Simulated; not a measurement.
A periodic structure is given below.

```
Co Si
1.0
     4.97647    0.00000    0.00000
    -2.48824    4.30975    0.00000
     0.00000    0.00000    3.97279
Co Si
6 2
Direct
  0.16747 0.33494 0.75000
  0.66506 0.83253 0.75000
  0.16747 0.83253 0.75000
  0.83253 0.66506 0.25000
  0.33494 0.16747 0.25000
  0.83253 0.16747 0.25000
  0.66667 0.33333 0.75000
  0.33333 0.66667 0.25000
```

Question: Describe what this structure looks like.

Answer: The stoichiometry is Co$_{3}$Si. Its lattice is primitive hexagonal, its space group P6_3/mmc (No. 194). Cell content 6 Co, 2 Si; Z = 2. Each Co has eight Co and four Si in an anticuboctahedral arrangement (2.46 to 2.50 Å to Co, 2.45 to 2.49 Å to Si). The coordination shell of Si holds twelve Co in an anticuboctahedral arrangement at 2.45 to 2.49 Å. The bonds build a three-dimensional framework.

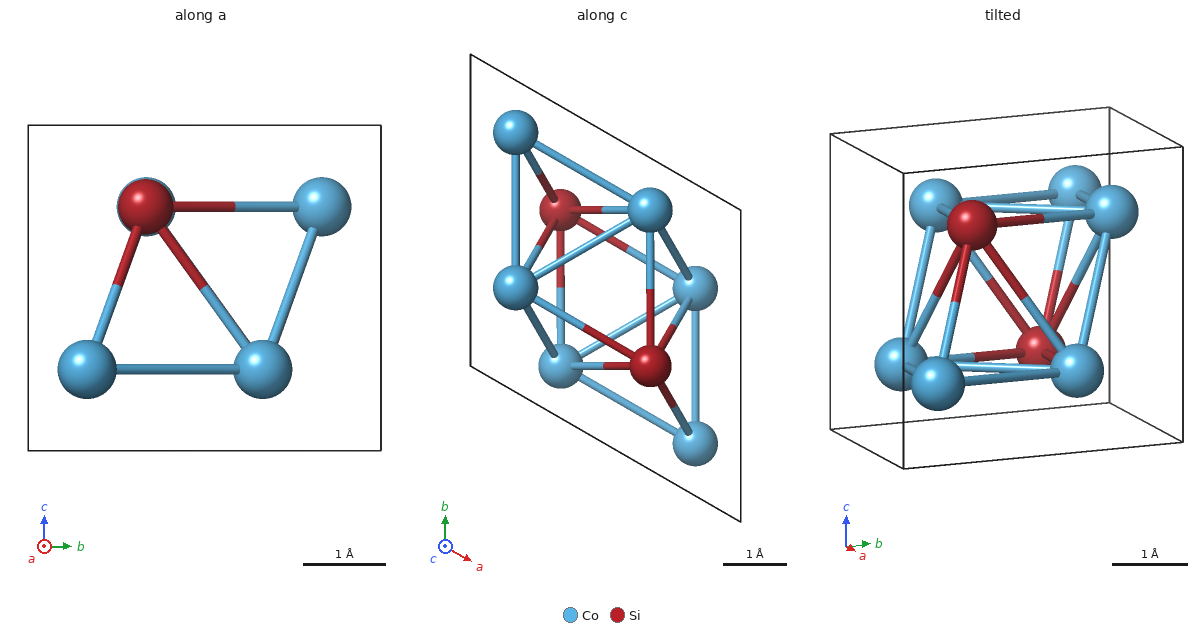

Structure drawing (ball-and-stick), viewed along the a axis, along the c axis and slightly off an axis. Lines trace the edges of the conventional unit cell. Colours: cobalt blue, silicon red.

The model was built from a structure listed in the Materials Project. Earlier steps of the study may have refined or changed the cell and positions. A calculation with the program used it as input.

The PBE single point behind this (8 atoms in its input) took 12 s (wall time) on one thread of Intel Xeon 6975P-C (Granite Rapids), with a peak memory of 0.53 GiB. Launch command: `dft run input.yaml --threads 1 --pin off --max-ram 2560MiB --backend cpu --events-out ev --progress --plain --runs-dir out`. The host was shared with other jobs. The program was a development build.
